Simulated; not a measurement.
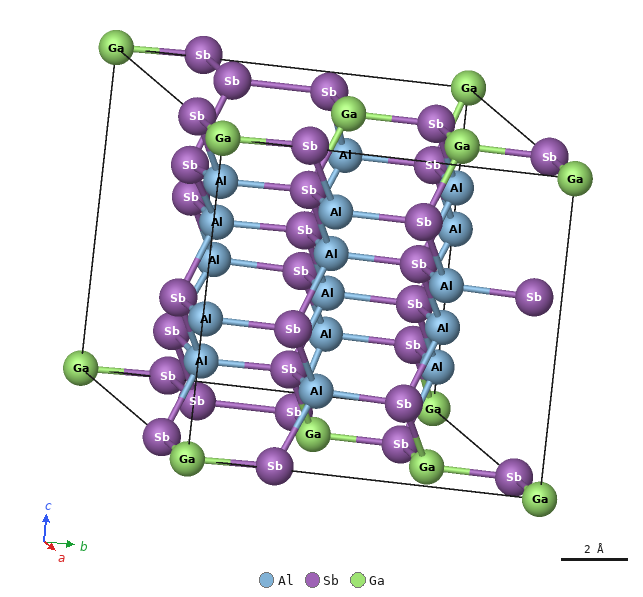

Structure drawing (ball-and-stick), viewed slightly off an axis. Atoms at the boundary of the simulation cell (the box) are drawn once for each face, edge or corner they touch.

The cell is given by a = 10.779 Å, b = 10.779 Å, c = 11.643 Å, α = 89.99°, β = 72.03°, γ = 70.50°.

The composition is Al16Ga3Sb21.

**What are the neighbours of Al?**

Each Al has four Sb in a tetrahedral arrangement at about 2.7 Å.

**How far does the bonding extend?**

The bonds build a three-dimensional framework.

Origin of the cell: a structure listed in the Materials Project, repeated into a supercell with a point defect put in. The atoms were relaxed in a fixed cell with the program, DFT PBE, scalar-relativistic, plane waves, PAW.

The PBE relaxation behind this (40 atoms in its input) needed 5.5 min of wall time on 4 threads of Arm Neoverse V2, with a peak memory of 5 GiB. The host was shared with other jobs. The program was a development build.
